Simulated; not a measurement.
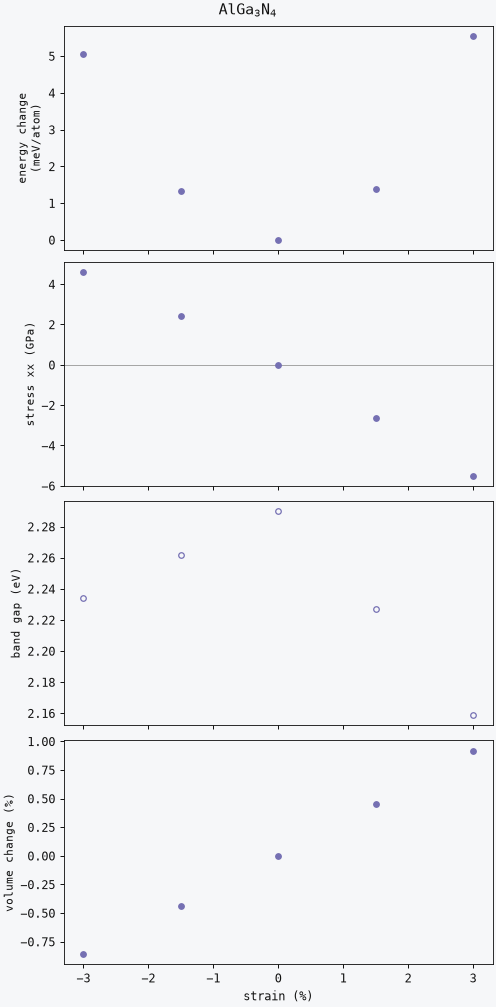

Plotted: energy change, stress xx, band gap and volume change against strain for AlGa₃N₄, space group P-43m (No. 215).

Cell as given: a = 4.468 Å, b = 4.468 Å, c = 4.468 Å, α = 90.00°, β = 90.00°, γ = 90.00°; 8 atoms.

Calculation: energy, stress and cell of a relaxed crystal along a series of strains, atoms and what the cell freedom names relaxed within the symmetry; stress is positive in compression; plane waves with PAW datasets, Γ-centred k mesh; energies extrapolated to zero smearing. Level: PBEsol, no spin polarisation.

- wave cutoff: 420 eV
- k mesh: 6×6×6
- occupations: Gaussian
- smearing width: 0.02 eV
- strain kind: uniaxial along a
- cell freedom: lengths b and c free, angles held

Question: Is the starting structure at a minimum along this coordinate?

Answer: Yes: the energy rises on both sides of the starting structure, which is therefore a minimum along this path.

Question: How does the stress xx vary with strain?

Answer: It falls from 4.60 GPa at strain −3.0 % to −5.50 GPa at 3.0 %, and changes sign near 0.0 %.

Question: Does the gap close anywhere in the range?

Answer: It stays open and runs from 2.234 eV at strain −3.0 % to 2.159 eV at 3.0 %, with its largest value, 2.290 eV, at 0.0 %.

Question: What does the volume change do across the range?

Answer: It rises from −0.86 % at strain −3.0 % to 0.92 % at 3.0 %.

Wall times with 8 atoms in the input: PBEsol single point, 2.9 s; PBEsol cell relaxation (4 runs), 26 to 40 s each. They ran on 2 threads of Arm Neoverse V2. Launch command: `dft run input.yaml --threads 2 --pin off --max-ram 5120MiB --backend cpu --events-out ev --progress --plain --runs-dir out`. This isn't a like-for-like benchmark. The hosts were shared with other jobs. The program was a development build.
